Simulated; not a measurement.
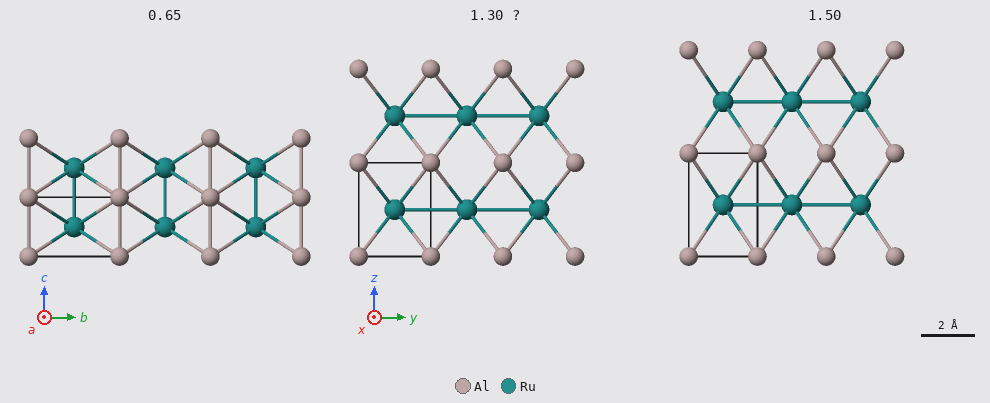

A scan of solid AlRu (Pm-3m): the ratio of the cell's length along z to its lengths across, counted as 1 for the reference, is changed at fixed volume (a tetragonal or Bain path), with the atoms kept at their fractional coordinates. x, y and z are the Cartesian axes of the input. A ball-and-stick model of the cell of the calculation, repeated 2 × 3 × 2 with one cell outlined, seen along the a axis.

These are results of DFT PBEsol, scalar-relativistic, plane waves, PAW, not measurements. Settings: plane-wave cutoff 420 eV; k-point mesh 18 × 18 × 18; occupations gaussian; smearing width 0.15 eV; no spin polarisation. Energies (free energies at the smearing named) are counted from the cell as listed in its source, which wasn't relaxed.

```json
{"axial ratio over its reference value": "0.650", "ΔE (meV/atom)": "1148"}
{"axial ratio over its reference value": "0.707", "ΔE (meV/atom)": "732"}
{"axial ratio over its reference value": "0.780", "ΔE (meV/atom)": "372"}
{"axial ratio over its reference value": "0.850", "ΔE (meV/atom)": "148"}
{"axial ratio over its reference value": "0.920", "ΔE (meV/atom)": "36"}
{"axial ratio over its reference value": "0.960", "ΔE (meV/atom)": "8"}
{"axial ratio over its reference value": "1.000", "ΔE (meV/atom)": "0"}
{"axial ratio over its reference value": "1.050", "ΔE (meV/atom)": "11"}
{"axial ratio over its reference value": "1.100", "ΔE (meV/atom)": "42"}
{"axial ratio over its reference value": "1.200", "ΔE (meV/atom)": "144"}
{"axial ratio over its reference value": "1.300", "ΔE (meV/atom)": "?"}
{"axial ratio over its reference value": "1.414", "ΔE (meV/atom)": "345"}
{"axial ratio over its reference value": "1.500", "ΔE (meV/atom)": "431"}
```

> One row is withheld. What is its energy?

A straight line between the two neighbours gives 238 meV/atom. A cubic through the four nearest rows (1.100, 1.200, 1.414, 1.500) gives, with Lagrange weights, (−0.1815)(42) + (0.7103)(144) + (0.6922)(345) + (−0.2209)(431) = 238 meV/atom. The calculation gives 250 meV/atom, so the cubic is 12 meV/atom too low and the straight line 12 meV/atom too low, as the curve bends downwards here.

The whole profile:

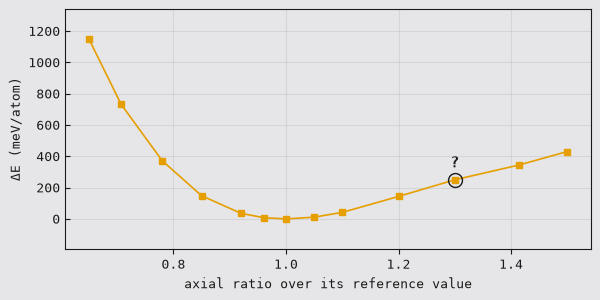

Timing: 13 of the runs behind this (PBEsol single point; inputs of 2 atoms) needed 2.7 to 6.7 s of wall time each (median 5 s), on one thread of Intel Xeon 6975P-C (Granite Rapids). Launch command: `dft run input.yaml --threads 1 --pin off --max-ram 2560MiB --backend cpu --events-out ev --progress --plain --runs-dir out`. The hosts were shared, so the times are rough. The program was a development build.
